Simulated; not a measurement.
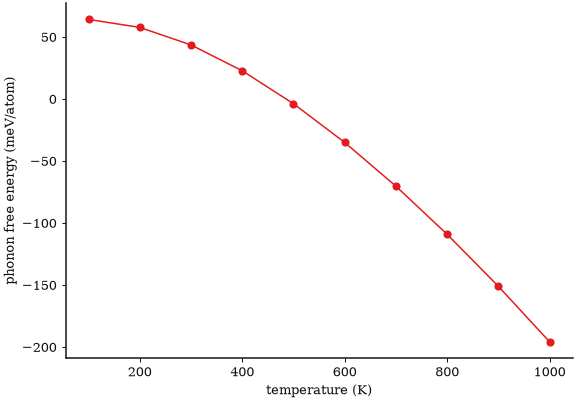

Plotted: phonon free energy against temperature for LiVO₂, space group R-3m (No. 166).

Cell as given: a = 5.174 Å, b = 5.174 Å, c = 5.174 Å, α = 33.47°, β = 33.47°, γ = 33.47°; 4 atoms.

Computed with an electronic-structure code: plane-wave density functional theory, PAW datasets, Gaussian smearing 0.05 eV: harmonic lattice thermodynamics at fixed volume from displacements in the supercell given. Level: PBE+U, collinear spin. Hubbard U_eff: V 3.25 eV. The state reached is ferromagnetic.

PAW set soft_2; wave cutoff 420 eV; symmetry use detected; k mesh of unit cell 10×10×10; supercell (2, 2, 2).

Question: How does the phonon free energy vary with temperature?

Answer: It falls from 64 meV/atom at temperature 100 K to −196 meV/atom at 1000 K.

Question: What does the calculation give for the zero point phonon energy?

Answer: 65 meV/atom.

Limits of the calculation: state of the open shells carried from another run.

The PBE+U phonon run behind this took 11 min of wall time on 4 threads of Intel Xeon Platinum 8488C (Sapphire Rapids), with a peak memory of 5.2 GiB. The host was shared, so the time is rough. The program was a development build.
